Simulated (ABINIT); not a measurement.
Run report: YC2, optical-spectrum calculation (part 2 of 2)

The same run, continued: YC2 (I4/mmm, 3 atoms in the cell); Kohn-Sham DFT of a periodic cell, PBEsol, PseudoDojo NC SR PBEsol v0.4.1 standard, no spin polarisation (ABINIT 10.8.3); cutoff 1006.82 eV, 12×12×12 k-mesh, fermi-dirac of 0.05 eV. The structure derives from an entry of the Crystallography Open Database.

Geometry of the input (Å; fractional positions):
```
-1.8385  1.8385  3.0941
1.8385  -1.8385  3.0941
1.8385  1.8385  -3.0941
Y  0.0000  0.0000  0.0000
C  0.6049  0.6049  0.0000
C  0.3951  0.3951  -0.0000
```

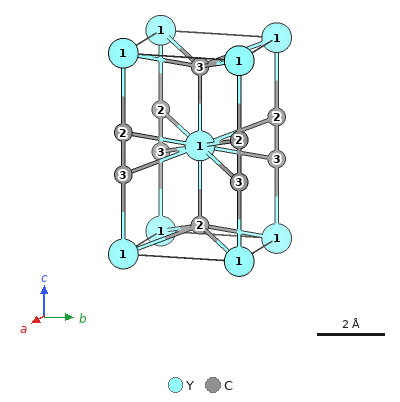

Fig. 1: The input geometry (ball-and-stick view of the cell 2 times as large as that of the calculation, set on its symmetry axes, seen slightly off an axis; atoms are numbered from 1 in the order of the input). An atom can appear more than once, as a periodic image.

## Output, continued
```
--- !ResultsGS
iteration_state: {dtset: 1, }
comment   : Summary of ground state results
lattice_vectors:
- [ -3.4743560,   3.4743560,   5.8470016, ]
- [  3.4743560,  -3.4743560,   5.8470016, ]
- [  3.4743560,   3.4743560,  -5.8470016, ]
lattice_lengths: [   7.63739,    7.63739,    7.63739, ]
lattice_angles: [125.881, 125.881,  80.083, ] # degrees, (23, 13, 12)
lattice_volume:   2.8232012E+02
convergence: {deltae: -1.549E-12, res2:  5.898E-14, residm:  5.125E-04, diffor: null, }
etotal    :  -5.28149008E+01
entropy   :   0.00000000E+00
fermie    :   3.05923391E-01
cartesian_stress_tensor: # hartree/bohr^3
- [  1.36718201E-04,   0.00000000E+00,   0.00000000E+00, ]
- [  0.00000000E+00,   1.36718201E-04,   0.00000000E+00, ]
- [  0.00000000E+00,   0.00000000E+00,   8.14387286E-05, ]
pressure_GPa:  -3.4803E+00
xred      :
- [  0.0000E+00,   0.0000E+00,   0.0000E+00,  Y]
- [  6.0490E-01,   6.0490E-01,  -1.6560E-17,  C]
- [  3.9510E-01,   3.9510E-01,  -1.0816E-17,  C]
cartesian_forces: # hartree/bohr
- [ -2.89120579E-19,  -0.00000000E+00,  -0.00000000E+00, ]
- [  9.68233231E-19,   3.89992073E-19,   6.37421542E-03, ]
- [ -6.79112652E-19,  -3.89992073E-19,  -6.37421542E-03, ]
force_length_stats: {min:   2.89120579E-19, max:   6.37421542E-03, mean:   4.24947695E-03, }
...

 Integrated electronic density in atomic spheres:
 ------------------------------------------------
 Atom  Sphere_radius  Integrated_density
    1        2.00000          7.46455442
    2        2.00000          4.21806282
    3        2.00000          4.21806282
================================================================================

 ----iterations are completed or convergence reached----

 Mean square residual over all n,k,spin=   17.673E-07; max=  51.253E-05
 reduced coordinates (array xred) for    3 atoms
       0.000000000000      0.000000000000      0.000000000000
       0.604900000000      0.604900000000     -0.000000000000
       0.395100000000      0.395100000000     -0.000000000000
 rms dE/dt=  3.0431E-02; max dE/dt=  3.7270E-02; dE/dt below (all hartree)
    1       0.000000000000      0.000000000000      0.000000000000
    2      -0.037270047828     -0.037270047828      0.037270047828
    3       0.037270047828      0.037270047828     -0.037270047828

 cartesian coordinates (angstrom) at end:
    1      0.00000000000000     0.00000000000000     0.00000000000000
    2     -0.00000000000000     0.00000000000000     3.74324218004281
    3     -0.00000000000000     0.00000000000000     2.44495782002796

 cartesian forces (hartree/bohr) at end:
    1     -0.00000000000000    -0.00000000000000    -0.00000000000000
    2      0.00000000000000     0.00000000000000     0.00637421542490
    3     -0.00000000000000    -0.00000000000000    -0.00637421542490
 frms,max,avg= 3.0048340E-03 6.3742154E-03   0.000E+00  0.000E+00  0.000E+00 h/b

 cartesian forces (eV/Angstrom) at end:
    1     -0.00000000000000    -0.00000000000000    -0.00000000000000
    2      0.00000000000000     0.00000000000000     0.32777533590989
    3     -0.00000000000000    -0.00000000000000    -0.32777533590989
 frms,max,avg= 1.5451478E-01 3.2777534E-01   0.000E+00  0.000E+00  0.000E+00 e/A
 length scales=  7.637390037158  7.637390037158  7.637390037158 bohr
              =  4.041532755700  4.041532755700  4.041532755700 angstroms
 Fermi (or HOMO) energy (hartree) =   0.30592   Average Vxc (hartree)=  -0.40720
 Eigenvalues (hartree) for nkpt= 163  k points:
 kpt#   1, nband= 14, wtk=  0.00058, kpt=  0.0000  0.0000  0.0000 (reduced coord)
  -1.25733   -0.52236   -0.52236   -0.51532   -0.26677    0.09342    0.13151    0.18509
   0.18509    0.28621    0.28621    0.32037    0.39493    0.41323
      occupation numbers for kpt#   1
   2.00000    2.00000    2.00000    2.00000    2.00000    2.00000    2.00000    2.00000
   2.00000    1.99996    1.99996    0.00077    0.00000    0.00000
 prteigrs : prtvol=0 or 1, do not print more k-points.

--- !EnergyTerms
iteration_state     : {dtset: 1, }
comment             : Components of total free energy in Hartree
kinetic             :  1.94925223125871E+01
hartree             :  7.23807390044799E+00
xc                  : -1.21101077860888E+01
Ewald energy        : -4.20498001332998E+01
psp_core            :  1.83364799326373E+00
local_psp           : -3.10583416925698E+01
non_local_psp       :  3.83938969918070E+00
internal            : -5.28146157064788E+01
'-kT*entropy'       : -2.85136227749854E-04
total_energy        : -5.28149008427066E+01
total_energy_eV     : -1.43716666637408E+03
band_energy         : -4.89035818991882E+00
...

 Cartesian components of stress tensor (hartree/bohr^3)
  sigma(1 1)=  1.36718201E-04  sigma(3 2)=  0.00000000E+00
  sigma(2 2)=  1.36718201E-04  sigma(3 1)=  0.00000000E+00
  sigma(3 3)=  8.14387286E-05  sigma(2 1)=  0.00000000E+00

-Cartesian components of stress tensor (GPa)         [Pressure= -3.4803E+00 GPa]
- sigma(1 1)=  4.02238835E+00  sigma(3 2)=  0.00000000E+00
- sigma(2 2)=  4.02238835E+00  sigma(3 1)=  0.00000000E+00
- sigma(3 3)=  2.39601012E+00  sigma(2 1)=  0.00000000E+00

================================================================================
== DATASET  2 ==================================================================

--- !DatasetInfo
iteration_state: {dtset: 2, }
dimensions: {natom: 3, nkpt: 163, mband: 20, nsppol: 1, nspinor: 1, nspden: 1, mpw: 3061, }
cutoff_energies: {ecut:  37.0, pawecutdg:  -1.0, }
electrons: {nelect:   1.90000000E+01, charge:   0.00000000E+00, occopt:   3.00000000E+00, tsmear:   1.83746611E-03, }
meta: {optdriver: 0, ionmov: 0, optcell: 0, iscf: -3, paral_kgb: 0, }
...

 mkfilename : getden/=0, take file _DEN from output of DATASET   1.

 Real(R)+Recip(G) space primitive vectors, cartesian coordinates (Bohr,Bohr^-1):
 R(1)= -3.4743560  3.4743560  5.8470016  G(1)=  0.0000000  0.1439116  0.0855139
 R(2)=  3.4743560 -3.4743560  5.8470016  G(2)=  0.1439116  0.0000000  0.0855139
 R(3)=  3.4743560  3.4743560 -5.8470016  G(3)=  0.1439116  0.1439116  0.0000000
 Unit cell volume ucvol=  2.8232012E+02 bohr^3
 Angles (23,13,12)=  1.25881193E+02  1.25881193E+02  8.00834956E+01 degrees

 getcut: wavevector=  0.0000  0.0000  0.0000  ngfft=  45  45  45
         ecut(hartree)=     37.000   => boxcut(ratio)=   2.10408
--------------------------------------------------------------------------------

================================================================================

--- !BeginCycle
iteration_state: {dtset: 2, }
solver: {iscf: -3, nstep: 120, nline: 4, wfoptalg: 0, }
tolerances: {tolwfr: 1.00E-12, }
...

     iter   Etot(hartree)      deltaE(h)  residm     vres2
 Non-SCF case, kpt    1 (  0.00000  0.00000  0.00000), residuals and eigenvalues=
  5.98E-13  1.91E-13  2.79E-13  9.27E-13  6.33E-13  2.84E-13  3.87E-13  5.71E-13
  8.84E-13  4.58E-13  3.40E-13  1.39E-13  3.59E-13  5.24E-13  6.05E-13  8.08E-13
  3.58E-13  7.78E-13  1.30E-12  2.98E-05
 -1.2573E+00 -5.2236E-01 -5.2236E-01 -5.1532E-01 -2.6677E-01  9.3425E-02
  1.3151E-01  1.8509E-01  1.8509E-01  2.8621E-01  2.8621E-01  3.2037E-01
  3.9493E-01  4.1323E-01  5.8929E-01  6.0261E-01  6.0261E-01  6.5316E-01
  7.2972E-01  9.4809E-01
 prteigrs : prtvol=0 or 1, do not print more k-points.

--- !ResultsGS
iteration_state: {dtset: 2, }
comment   : Summary of ground state results
lattice_vectors:
- [ -3.4743560,   3.4743560,   5.8470016, ]
- [  3.4743560,  -3.4743560,   5.8470016, ]
- [  3.4743560,   3.4743560,  -5.8470016, ]
lattice_lengths: [   7.63739,    7.63739,    7.63739, ]
lattice_angles: [125.881, 125.881,  80.083, ] # degrees, (23, 13, 12)
lattice_volume:   2.8232012E+02
convergence: {deltae:  0.000E+00, res2:  0.000E+00, residm:  9.988E-13, diffor:  0.000E+00, }
etotal    :  -5.28149008E+01
entropy   :   0.00000000E+00
fermie    :   3.05923391E-01
cartesian_stress_tensor: null
pressure_GPa: null
xred      :
- [  0.0000E+00,   0.0000E+00,   0.0000E+00,  Y]
- [  6.0490E-01,   6.0490E-01,  -1.6560E-17,  C]
- [  3.9510E-01,   3.9510E-01,  -1.0816E-17,  C]
cartesian_forces: null
force_length_stats: {min: null, max: null, mean: null, }
...

 Integrated electronic density in atomic spheres:
 ------------------------------------------------
 Atom  Sphere_radius  Integrated_density
    1        2.00000          7.46455442
    2        2.00000          4.21806281
    3        2.00000          4.21806281
================================================================================

 ----iterations are completed or convergence reached----

 Mean square residual over all n,k,spin=   52.819E-14; max=  99.885E-14
 reduced coordinates (array xred) for    3 atoms
       0.000000000000      0.000000000000      0.000000000000
       0.604900000000      0.604900000000     -0.000000000000
       0.395100000000      0.395100000000     -0.000000000000

 cartesian coordinates (angstrom) at end:
    1      0.00000000000000     0.00000000000000     0.00000000000000
    2     -0.00000000000000     0.00000000000000     3.74324218004281
    3     -0.00000000000000     0.00000000000000     2.44495782002796
 length scales=  7.637390037158  7.637390037158  7.637390037158 bohr
              =  4.041532755700  4.041532755700  4.041532755700 angstroms
 Eigenvalues (hartree) for nkpt= 163  k points:
 kpt#   1, nband= 20, wtk=  0.00058, kpt=  0.0000  0.0000  0.0000 (reduced coord)
  -1.25733   -0.52236   -0.52236   -0.51532   -0.26677    0.09342    0.13151    0.18509
   0.18509    0.28621    0.28621    0.32037    0.39493    0.41323    0.58929    0.60261
   0.60261    0.65316    0.72972    0.94809
      occupation numbers for kpt#   1
   2.00000    2.00000    2.00000    2.00000    2.00000    2.00000    2.00000    2.00000
   2.00000    1.99996    1.99996    0.00077    0.00000    0.00000    0.00000    0.00000
   0.00000    0.00000    0.00000    0.00000
 prteigrs : prtvol=0 or 1, do not print more k-points.

--- !EnergyTerms
iteration_state     : {dtset: 2, }
comment             : Components of total free energy in Hartree
kinetic             :  1.94925219753821E+01
hartree             :  7.23807390044798E+00
xc                  : -1.21101077860888E+01
Ewald energy        : -4.20498001332998E+01
psp_core            :  1.83364799326373E+00
local_psp           : -3.10583416925698E+01
non_local_psp       :  3.83938988049951E+00
internal            : -5.28146158623650E+01
'-kT*entropy'       : -2.85136225460720E-04
total_energy        : -5.28149009985905E+01
...

--- !EnergyTermsDC
iteration_state     : {dtset: 2, }
comment             : '"Double-counting" decomposition of free energy'
band_energy         : -4.89035818586429E+00
Ewald energy        : -4.20498001332998E+01
psp_core            :  1.83364799326373E+00
xc_dc               : -7.70810538057818E+00
internal            : -5.28146157064785E+01
'-kT*entropy'       : -2.85136225460720E-04
total_energy_dc     : -5.28149008427040E+01
...

================================================================================
== DATASET  3 ==================================================================

--- !DatasetInfo
iteration_state: {dtset: 3, }
dimensions: {natom: 3, nkpt: 163, mband: 16, nsppol: 1, nspinor: 1, nspden: 1, mpw: 3061, }
cutoff_energies: {ecut:  37.0, pawecutdg:  -1.0, }
electrons: {nelect:   1.90000000E+01, charge:   0.00000000E+00, occopt:   3.00000000E+00, tsmear:   1.83746611E-03, }
meta: {optdriver: 8, wfk_task: 7, }
...

 mkfilename : getwfk/=0, take file _WFK from output of DATASET   2.

--------------------------------------------------------------------------------

 Computation of velocity matrix elements (DDK)

 Parameters extracted from the Abinit header:
    ecut:     37.0
    nkpt:    1728
    mband:   20
    nsppol:  1
    nspinor: 1
    useylm:  0
    inclvkb: 2
    bmin: 1, bmax: 20
    Computing diagonal and off-diagonal matrix elements
    Between band index bmin: 1, bmax: 20

== END DATASET(S) ==============================================================
================================================================================

 -outvars: echo values of variables after computation  --------
            acell      7.6373900372E+00  7.6373900372E+00  7.6373900372E+00 Bohr
           etotal1    -5.2814900843E+01
           etotal2    -5.2814900843E+01
           etotal3     0.0000000000E+00
            fcart1    -2.8912057933E-19 -0.0000000000E+00 -0.0000000000E+00
                       9.6823323136E-19  3.8999207270E-19  6.3742154249E-03
                      -6.7911265203E-19 -3.8999207270E-19 -6.3742154249E-03
            fcart3     0.0000000000E+00  0.0000000000E+00  0.0000000000E+00
                       0.0000000000E+00  0.0000000000E+00  0.0000000000E+00
                       0.0000000000E+00  0.0000000000E+00  0.0000000000E+00
            rprim     -4.5491404160E-01  4.5491404160E-01  7.6557588100E-01
                       4.5491404160E-01 -4.5491404160E-01  7.6557588100E-01
                       4.5491404160E-01  4.5491404160E-01 -7.6557588100E-01
           strten1     1.3671820115E-04  1.3671820115E-04  8.1438728585E-05
                       0.0000000000E+00  0.0000000000E+00  0.0000000000E+00
           strten3     0.0000000000E+00  0.0000000000E+00  0.0000000000E+00
                       0.0000000000E+00  0.0000000000E+00  0.0000000000E+00
           xangst      0.0000000000E+00  0.0000000000E+00  0.0000000000E+00
                      -6.3200506883E-17  2.3080470977E-18  3.7432421800E+00
                      -7.3751269055E-17  3.3978396082E-17  2.4449578200E+00
             xred      0.0000000000E+00  0.0000000000E+00  0.0000000000E+00
                       6.0490000000E-01  6.0490000000E-01 -1.6559914003E-17
                       3.9510000000E-01  3.9510000000E-01 -1.0816369685E-17
 Calculation completed.
```

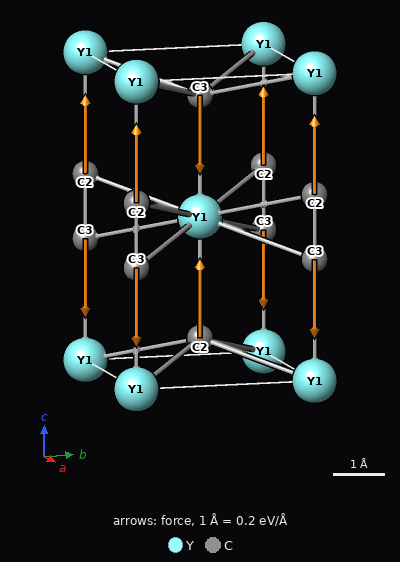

Fig. 2: Forces on the atoms as orange arrows (ball-and-stick view of the cell 2 times as large as that of the calculation, set on its symmetry axes, seen slightly off an axis; atoms are numbered from 1 in the order of the input). The largest act on C2, C3 (0.33 eV/Å). The geometry is not a stationary point of this energy.

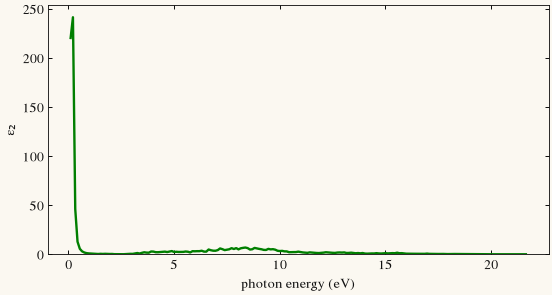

Fig. 3: Imaginary part of the dielectric function (first component that the program prints). The highest peak, 241.4, lies at 0.22 eV.

Time and hardware: the ABINIT run behind this (3 atoms in its input) took 14 min on one thread of Intel Xeon Platinum 8259CL (Skylake/Cascade Lake). The host was shared with other jobs, which can slow a run.
